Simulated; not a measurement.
System: RbSrCO₃F, space group P-6m2 (No. 187).

Input file:
```
crystal:
  lattice:
    - [5.2907842692, 0.0, 0.0]
    - [-2.6453921346, 4.581953583, 0.0]
    - [0.0, 0.0, 4.7941779833]
  atoms:
    - { symbol: Rb, position: [0.3333333333, 0.6666666667, 0.0] }
    - { symbol: Sr, position: [0.6666666667, 0.3333333333, 0.5] }
    - { symbol: C, position: [0.0, 0.0, 0.5] }
    - { symbol: O, position: [0.1406688434, 0.2813376868, 0.5] }
    - { symbol: O, position: [0.1406688434, 0.8593311566, 0.5] }
    - { symbol: O, position: [0.7186623132, 0.8593311566, 0.5] }
    - { symbol: F, position: [0.6666666667, 0.3333333333, 0.0] }
kpoints:
  mp_grid: { grid: [6, 6, 4] }
hamiltonian:
  xc: r2scan
scf:
  occupations: { method: fixed }
dielectric: {}
```

How it was computed, with an electronic-structure code: Born effective charges by linear response at the zone centre, in units of the proton charge, Cartesian axes of the given cell; DFT, r2SCAN, plane waves, PAW. Level: r2SCAN, no spin polarisation.

| setting | value |
| --- | --- |
| periodic directions | 3 |
| potentials | PAW |
| wave cutoff | 500 eV |
| k mesh | 6×6×4 |

Describe the result: the mean Born effective charge of each atom. The cases: Rb; Sr; C; O 1; O 2; O 3; F.

The largest in size is that of Sr, 2.41 e, and the charges add up to 0.00 e. C is the most anisotropic: its diagonal components run from 0.11 to 2.96 e. The Born charge xx, in e, is 1.172 for Rb, 2.441 for Sr, 2.963 for C, −1.437 for O 1, −2.082 for O 2, −2.082 for O 3 and −0.973 for F. The Born charge zz, in e, is 1.368 for Rb, 2.339 for Sr, 0.113 for C, −0.705 for O 1, −0.705 for O 2, −0.705 for O 3 and −1.707 for F.

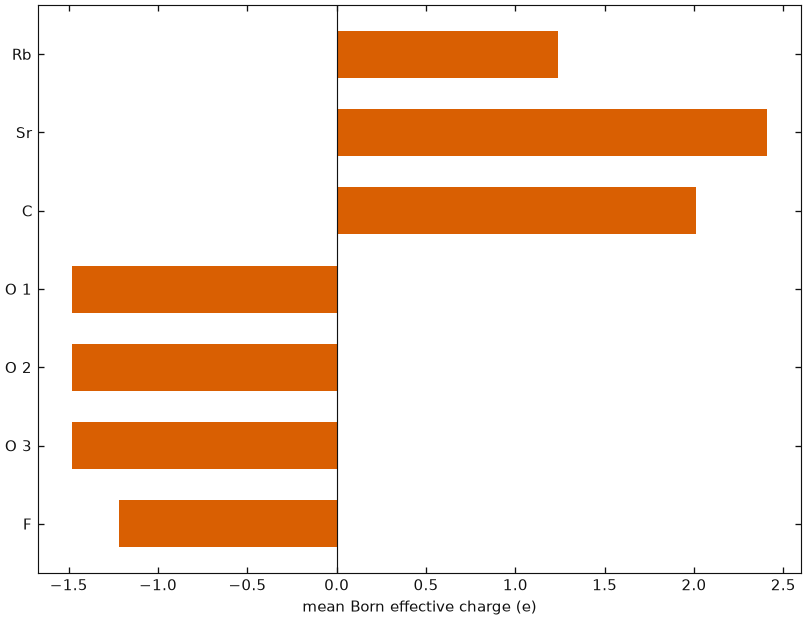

Limits of the calculation: empty bands loosely converged; reference bands not vouched for.
